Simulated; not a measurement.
Single-point calculation of Ga₄As₄H₃Cl (part 2 of 2)

Continued. System: Ga₄As₄H₃Cl (slab, 24 atoms in the cell). Method: DFT PBE+D3(BJ), scalar-relativistic, plane waves, PAW, no spin polarisation; cutoff 420 eV, 2×3×1 k-mesh, Gaussian smearing of 0.05 eV. The structure derives from an entry of the Crystallography Open Database. It belongs to a series of runs on one base structure; here: the slab at its places in the relaxed adsorbed structure.

Geometry of the input (Å; fractional positions):
```
8.0267  0.0000  0.0000
0.0000  5.6757  0.0000
0.0000  0.0000  27.5587
Ga 0.2500  0.5000  0.3362
Ga 0.7500  0.5000  0.3362
As 0.5000  0.2500  0.3362
As 0.0000  0.2500  0.3362
Ga 0.5000  0.0000  0.4090
Ga 0.0000  0.0000  0.4090
As 0.7500  0.7500  0.4090
As 0.2500  0.7500  0.4090
Ga 0.7499  0.4987  0.4809
Ga 0.2499  0.5040  0.4822
As 0.0006  0.2526  0.4812
As 0.4993  0.2528  0.4810
Ga 0.0014  0.0042  0.5541
Ga 0.4989  0.0053  0.5540
As 0.2503  0.7595  0.5546
As 0.7499  0.7603  0.5513
H  0.2500  0.6637  0.2901
H  0.7500  0.6619  0.2898
H  0.5002  0.0914  0.2919
H  -0.0002  0.0910  0.2920
Cl -0.0220  0.2286  0.6194
Cl 0.5141  0.2334  0.6187
H  0.2501  0.6370  0.6048
H  0.7499  0.6055  0.5961
```

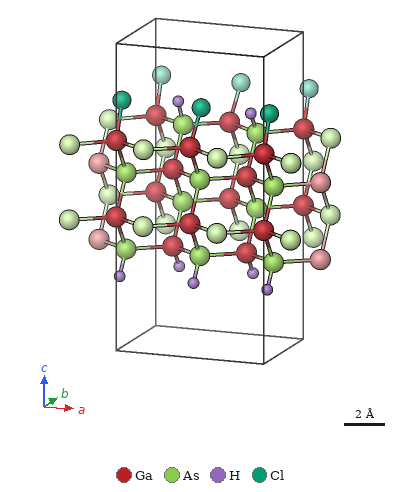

*The input geometry (ball-and-stick view of the cell of the calculation, with the vacuum cut short, seen slightly off an axis; neighbours outside the cell are drawn fainter).*

### Output, continued
```
  k-point 1: bands = ["-36.4399", "-36.4387", "-36.4032", "-36.4020", "-36.3958", "-36.3935", "-36.3923", "-36.3708", "-36.3616", "-36.3589", "-36.3580", "-36.3577", "-36.3564", "-36.3477", "-36.3457", "-36.1967", "-36.1681", "-36.1612", "-36.1575", "-36.1559", "-36.1539", "-36.1502", "-36.1491", "-36.1488", "-36.1479", "-36.1465", "-36.1436", "-36.1434", "-36.1428", "-36.1406", "-36.1402", "-36.1336", "-36.1324", "-36.1279", "-36.1274", "-36.1235", "-36.1231", "-36.1167", "-36.1162", "-36.1071", "-16.2636", "-16.2252", "-15.9128", "-15.9112", "-15.8970", "-15.8767", "-15.8600", "-15.8363", "-15.8324", "-15.8168", "-15.8120", "-15.8070", "-15.7986", "-15.7852", "-15.7791", "-15.7672", "-15.7662", "-15.7582", "-15.7562", "-15.7485", "-15.7443", "-15.7423", "-15.7314", "-15.7255", "-15.6965", "-15.6872", "-15.6839", "-15.6826", "-15.6772", "-15.6715", "-15.6278", "-15.6239", "-15.5782", "-15.5610", "-15.5572", "-15.5360", "-15.4880", "-15.4812", "-15.4538", "-15.4486", "-15.0802", "-14.9668", "-13.1249", "-12.7013", "-12.1871", "-12.1607", "-12.0378", "-12.0228", "-11.5591", "-11.5322", "-7.6990", "-7.6446", "-7.5756", "-7.4471", "-7.4160", "-7.3105", "-6.7874", "-6.0474", "-5.7091", "-5.5341", "-4.9254", "-4.5698", "-4.4138", "-4.3697", "-4.0448", "-4.0124", "-3.6605", "-3.4061", "-3.3976", "-3.3368", "-3.1971", "-3.1537", "-3.0282", "-2.9660", "-2.8583", "-2.6240", "-2.5622", "-2.4990", "-2.3372", "-2.0562", "-1.9942", "-1.9055", "0.5176", "0.7732", "1.0432", "1.0493", "1.2320", "1.4103", "1.9658", "2.0656", "2.1796", "2.2828", "2.5751", "2.8494", "3.0193", "3.2399", "3.4333", "3.5640", "3.6403", "3.8129", "3.8989", "3.9276", "4.0164", "4.2047", "4.3627", "4.4477", "4.5950"]
  k-point 2: bands = ["-36.4399", "-36.4387", "-36.4032", "-36.4020", "-36.3958", "-36.3934", "-36.3923", "-36.3708", "-36.3616", "-36.3589", "-36.3578", "-36.3577", "-36.3566", "-36.3477", "-36.3457", "-36.1967", "-36.1681", "-36.1612", "-36.1575", "-36.1559", "-36.1539", "-36.1503", "-36.1490", "-36.1488", "-36.1479", "-36.1464", "-36.1436", "-36.1432", "-36.1430", "-36.1405", "-36.1402", "-36.1332", "-36.1328", "-36.1278", "-36.1274", "-36.1235", "-36.1231", "-36.1167", "-36.1162", "-36.1071", "-16.2570", "-16.2306", "-15.9146", "-15.9130", "-15.9014", "-15.8779", "-15.8575", "-15.8363", "-15.8210", "-15.8206", "-15.8149", "-15.8028", "-15.7997", "-15.7854", "-15.7683", "-15.7657", "-15.7622", "-15.7606", "-15.7530", "-15.7515", "-15.7509", "-15.7333", "-15.7300", "-15.7262", "-15.6989", "-15.6918", "-15.6816", "-15.6802", "-15.6783", "-15.6751", "-15.6181", "-15.6145", "-15.5813", "-15.5637", "-15.5587", "-15.5385", "-15.4868", "-15.4812", "-15.4560", "-15.4487", "-15.0602", "-15.0183", "-13.0486", "-13.0395", "-12.5209", "-12.4817", "-11.8207", "-11.7581", "-11.3277", "-11.3090", "-7.6802", "-7.6585", "-7.5115", "-7.4963", "-6.9765", "-6.9663", "-5.9115", "-5.8614", "-5.2020", "-5.1293", "-4.6324", "-4.6108", "-4.5806", "-4.5766", "-4.1412", "-4.0768", "-4.0175", "-3.9687", "-3.7730", "-3.7713", "-3.5112", "-3.4622", "-3.3829", "-3.3105", "-3.1632", "-3.0197", "-2.8323", "-2.8246", "-2.4930", "-2.4555", "-2.2461", "-2.1753", "1.3438", "1.3744", "1.4846", "1.5455", "1.7170", "1.8026", "1.8492", "2.1673", "2.3503", "2.3881", "2.7437", "2.7631", "2.9002", "2.9290", "3.1289", "3.2234", "3.7404", "3.7925", "3.7976", "3.8759", "4.0727", "4.0849", "4.2719", "4.3327", "4.6903"]
  k-point 3: bands = ["-36.4399", "-36.4387", "-36.4032", "-36.4020", "-36.3958", "-36.3934", "-36.3923", "-36.3708", "-36.3616", "-36.3589", "-36.3578", "-36.3577", "-36.3566", "-36.3477", "-36.3457", "-36.1967", "-36.1681", "-36.1612", "-36.1575", "-36.1559", "-36.1539", "-36.1502", "-36.1490", "-36.1488", "-36.1479", "-36.1464", "-36.1437", "-36.1432", "-36.1430", "-36.1405", "-36.1402", "-36.1332", "-36.1328", "-36.1278", "-36.1274", "-36.1235", "-36.1231", "-36.1167", "-36.1162", "-36.1071", "-16.2576", "-16.2311", "-15.9087", "-15.9075", "-15.8954", "-15.8759", "-15.8609", "-15.8355", "-15.8334", "-15.8162", "-15.8119", "-15.8073", "-15.7976", "-15.7856", "-15.7765", "-15.7657", "-15.7651", "-15.7597", "-15.7594", "-15.7501", "-15.7496", "-15.7413", "-15.7320", "-15.7292", "-15.6965", "-15.6880", "-15.6820", "-15.6797", "-15.6794", "-15.6750", "-15.6225", "-15.6201", "-15.5802", "-15.5644", "-15.5596", "-15.5384", "-15.4864", "-15.4810", "-15.4556", "-15.4486", "-15.0425", "-15.0046", "-12.7526", "-12.7427", "-12.4161", "-12.3755", "-11.9236", "-11.8741", "-11.7706", "-11.7594", "-7.6024", "-7.5761", "-7.3400", "-7.3065", "-7.0414", "-7.0239", "-6.2737", "-6.2333", "-5.3646", "-5.3487", "-5.1379", "-5.1098", "-4.3944", "-4.3482", "-4.1933", "-4.1817", "-3.8319", "-3.7778", "-3.6882", "-3.6259", "-3.5227", "-3.4250", "-3.1476", "-3.1320", "-2.8808", "-2.8554", "-2.7860", "-2.7352", "-2.4363", "-2.3931", "-2.0300", "-1.9996", "1.2234", "1.3213", "1.6737", "1.6894", "1.9359", "1.9523", "2.1393", "2.2953", "2.5542", "2.6339", "3.0008", "3.0523", "3.4135", "3.4606", "3.6946", "3.7027", "3.8659", "3.9159", "4.1570", "4.1825", "4.3337", "4.3455", "4.4995", "4.5056", "4.6317"]
```

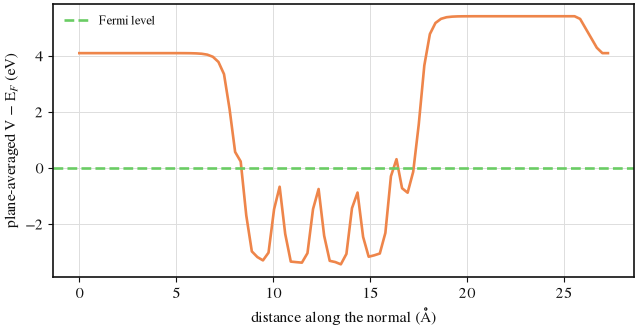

*Plane average of the electrostatic potential energy of an electron across the cell, from the Fermi level.*

The vacuum level lies 5.40 eV above the Fermi level on the upper side and 4.08 eV on the lower.

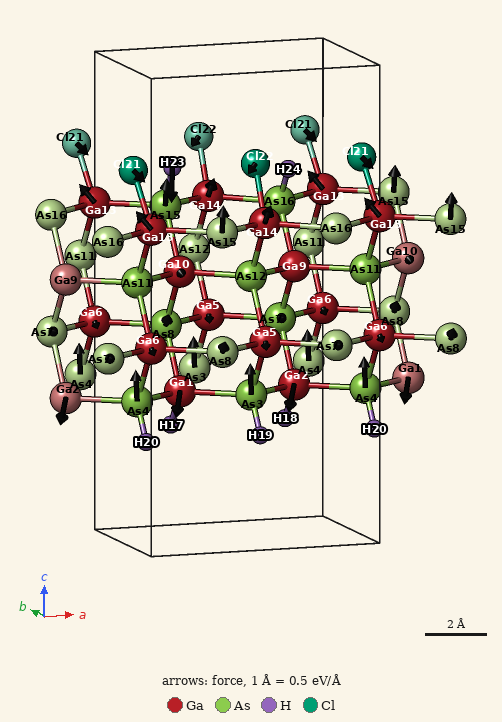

*Forces on the atoms as black arrows (ball-and-stick view of the cell of the calculation, with the vacuum cut short, seen slightly off an axis; neighbours outside the cell are drawn fainter; atoms are numbered from 1 in the order of the input); the smallest are left out.*

The largest act on H23 (0.61 eV/Å); Ga2 (0.58 eV/Å); As3, As4 (0.53 eV/Å); Ga1 (0.52 eV/Å), among others. The geometry is not a stationary point of this energy.

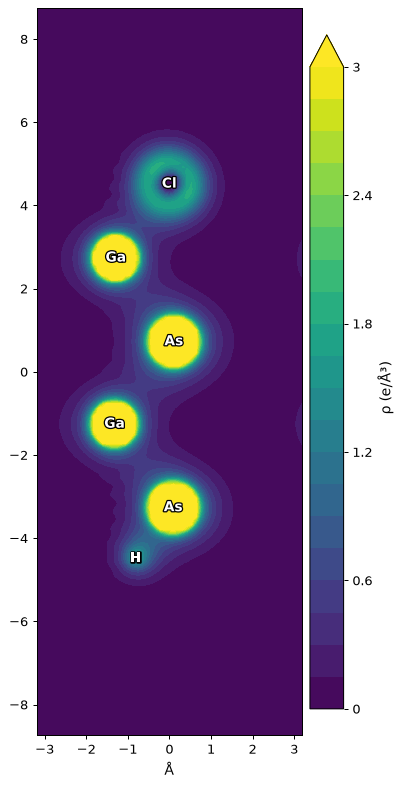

*Valence pseudo-density on the (100) plane of the calculation cell, a cut from vacuum to vacuum.*

The section cuts through As, Ga, H and Cl sites. As–H (1.52 Å): the density is about 1.4 e/Å³ at the midpoint, with its minimum of 1 e/Å³ about 0.9 Å from As. Ga–Cl (2.21 Å): ρ at the midpoint is about 0.66 e/Å³. Ga–As (2.46 Å): ρ is about 0.5 e/Å³ halfway. The density dies away to nearly zero in the vacuum. Core electrons are frozen (PAW), so the fields are smoothed inside the atomic spheres.

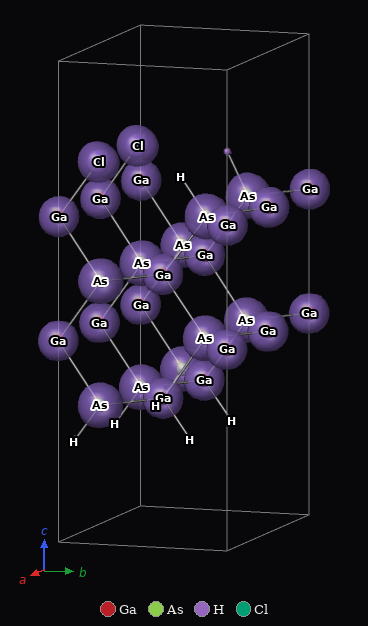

*Isosurface of the valence electron density at 1.5 e/Å³ (purple), seen slightly off an axis. Sticks mark near contacts.*

At this value the density breaks into separate islands; it holds about 60 % of the electrons treated as valence (semicore included). It is pinched off along the As–H (1.51 Å), Ga–H (1.57 Å), Ga–Cl (2.21 Å) and Ga–As (2.43 Å) contacts. On the grid the lowest density along these lines, outside the cores, is 1 e/Å³ (As–H, 1.51 Å), 0.78 e/Å³ (Ga–H, 1.57 Å), 0.6 e/Å³ (Ga–Cl, 2.21 Å) and 0.5 e/Å³ (Ga–As, 2.43 Å).

Run time: the PBE+D3(BJ) single point behind this (24 atoms in its input) took 13 s (wall time) on 4 threads of Intel Xeon 6975P-C (Granite Rapids), with a peak memory of 3 GiB. The command was `dft run input.yaml --threads 4 --pin off --max-ram 10240MiB --backend cpu --events-out ev --progress --plain --runs-dir out`. The host was shared with other jobs. The program was a development build.
